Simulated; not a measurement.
# Calculations on HfS2 and related structures

## 1. Relaxation

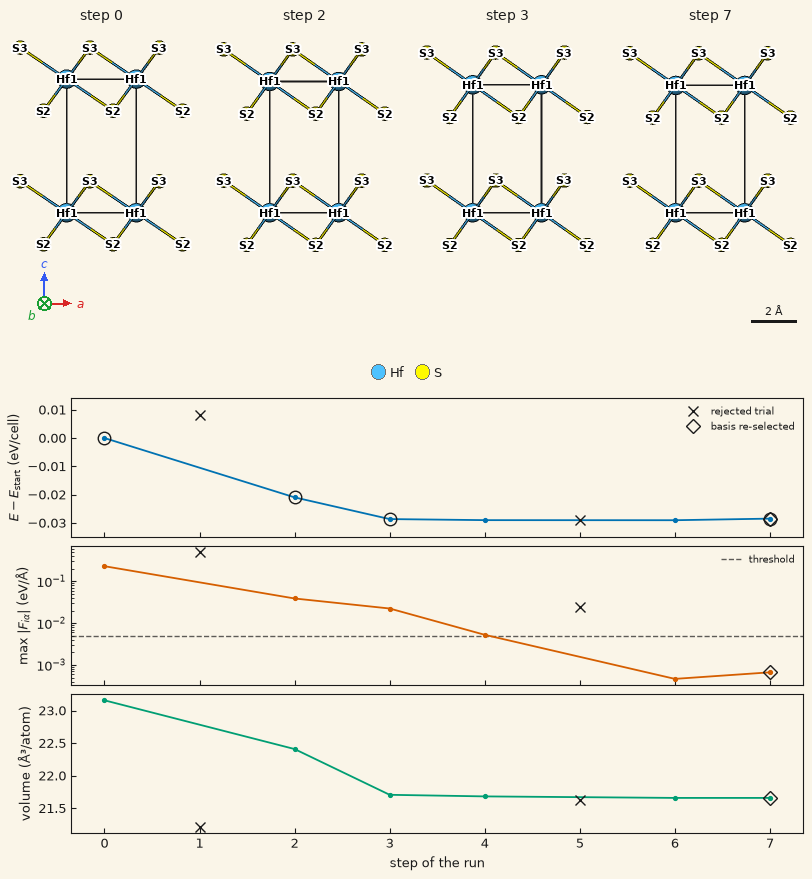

Frames of a relaxation of crystalline HfS₂ (set up in P-3m1), marked on the history of the run. A ball-and-stick model of the cell of the calculation, seen along the b axis.

The calculation used an electronic-structure code, DFT PBE+D3(BJ), scalar-relativistic, plane waves, PAW. Set-up: plane-wave cutoff 420 eV; k-point mesh 12 × 12 × 6; occupations gaussian; smearing width 0.02 eV; no spin polarisation; cell and atoms relaxed; force threshold 0.005 eV/Å; at most 80 steps.

> What happens along the run?

After 4 accepted moves (7 points after the start) the energy has fallen by 28.5 meV per cell of the calculation. The largest force component goes from 0.23 to 0.00067 eV/Å. The pressure goes from −0.52 to −0.01 GPa. The line search rejected the trial steps at points 1, 5 of the run, counted from 0. The SCF was repeated once at an unchanged geometry on a basis and grid sized afresh for the cell, which shifted the energy by 0.6 meV per cell of the calculation at most. The largest moves relative to the cell, 0.094 Å, are those of S2 and S3. S2 goes along −c. Hf stays in place. The drawn cell changes as follows: a = b 3.640 → 3.606 Å (−0.9 %), c 6.056 → 5.770 Å (−4.7 %); the volume changes by −6.5 %. The space group stays P-3m1 (No. 164). Energy changes below include the shifts from bases selected anew. From step 0 to 2: S atoms move most (0.05 Å), volume −3.2 %, energy −21.0 meV per cell of the calculation. From step 2 to 3: S atoms move most (0.04 Å), volume −3.1 %, energy −7.7 meV per cell of the calculation. From step 3 to 7: volume −0.2 %, energy +0.2 meV per cell of the calculation.

## 2. Relaxation

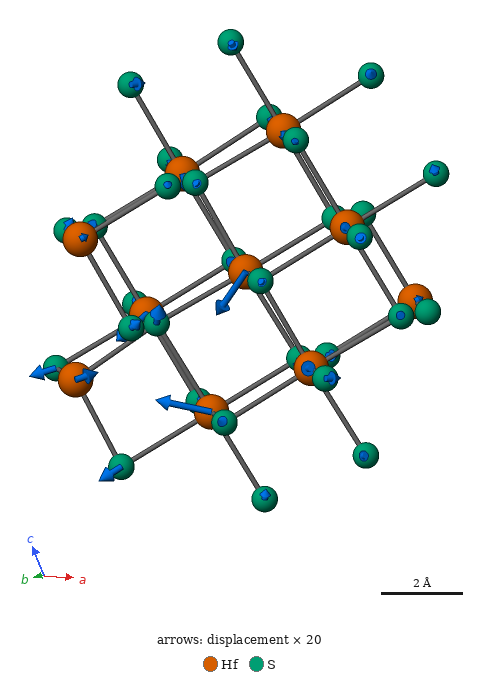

This is a relaxation of a defect cell of composition Hf$_{17}$S$_{31}$ (cell charge −1). The starting structure is drawn; blue arrows show the displacements, 20 times their true length.

Style: ball-and-stick. Shown: the atoms within 5.8 Å of the atom that moves most (axes of the cell of the calculation), from a free direction.

Case: Hf on a S site (d), charge -1, atoms relaxed at the host's cell.

Theory: DFT PBE+D3(BJ), scalar-relativistic, plane waves, PAW. Settings: plane-wave cutoff 420 eV; k-point mesh 2 × 2 × 2; occupations gaussian; smearing width 0.01 eV; mesh shifted by (0.5, 0.5, 0.5); collinear spin; atoms relaxed in a fixed cell; force threshold 0.025 eV/Å; at most 45 steps.

Q: Atoms of which element are displaced furthest, and by how much?

A: Hafnium: up to 0.074 Å, against 0.036 Å for sulfur.

Q: Describe the change and its energy.

A: The energy falls by 84.6 meV per cell of the calculation in 3 accepted moves (4 points after the start). Largest force component: 0.43 eV/Å at the start, 0.022 eV/Å at the end. 1 step only repeated the SCF at the same geometry. A Hf atom moves most: 0.074 Å along [−1 0 −1]. Largest moves by element: Hf 0.074 Å, S 0.036 Å. The cell stays as it was. Near-neighbour distances that change, for instance: Hf–Hf 3.475 → 3.376 Å, Hf–S 2.550 → 2.483 Å, Hf–S 2.573 → 2.629 Å, Hf–S 2.550 → 2.590 Å. Bond angles that change, for instance: S–Hf–S 179.9° → 176.8°, Hf–S–Hf 171.6° → 168.7°, S–Hf–S 89.6° → 86.8°. The program noted that the starting moments weren't kept.

Limits of the set-up: the cell is charged, on a uniform background, and energies carry no finite-size correction.

## 3. Defect

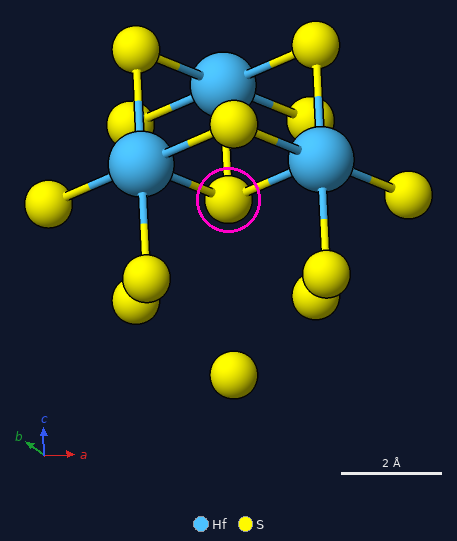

Perfect HfS2. A ball-and-stick model of the atoms within 3.8 Å of one point, seen from a free direction.

Method: DFT PBE+D3(BJ), scalar-relativistic, plane waves, PAW. Settings: plane-wave cutoff 420 eV; k-point mesh 2 × 2 × 2; occupations gaussian; smearing width 0.01 eV; mesh shifted by (0.5, 0.5, 0.5); no spin polarisation. The cell is small and the k-mesh coarse, so the numbers are rough. The axes drawn are those of the host's conventional cell.

A sulfur atom is replaced by hafnium at the ringed place, in charge state 0. The supercell has 48 sites, and the atoms are relaxed at the host's cell.

Predict the relaxed surroundings of the defect.

Answer. In the host the S atom has 3 Hf at 2.54 Å; the Hf atom ends with 3 S at 2.44 Å. Of the host's atoms, a hafnium atom moves furthest from its site, by 0.13 Å. The Hf atom itself moves about 1.54 Å from where it was put, the exact value depending on how a shift of the host is counted. Relaxing the atoms from the host's sites lowers the energy by 5.97 eV. At a tolerance of 0.02 Å the relaxed supercell has space group Cm.

The relaxed defect, seen from the same direction:

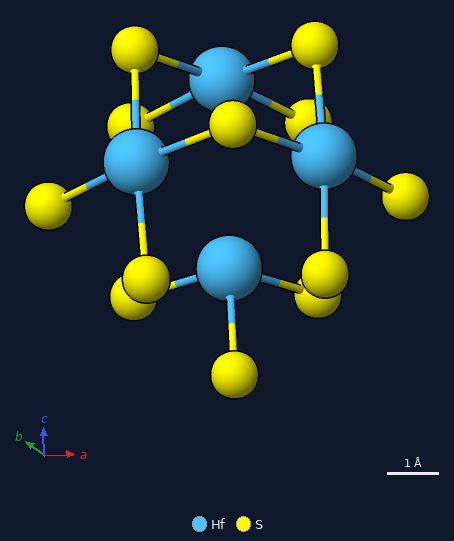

Wall-clock times, where recorded: PBE+D3(BJ) cell relaxation (3 atoms), 49 s on one thread of Arm Neoverse V2; PBE+D3(BJ) single point (48 atoms), 54 s on 4 threads of Arm Neoverse V2; PBE+D3(BJ) relaxation (48 atoms), 12 min on 4 threads of Intel Xeon 6975P-C (Granite Rapids). Launch command of the longest: `dft run input.yaml --threads 4 --pin off --max-ram 10240MiB --backend cpu --events-out ev --progress --plain --runs-dir out`. The times give a sense of scale, and aren't a controlled comparison. The machines were shared, and the program was a development build.
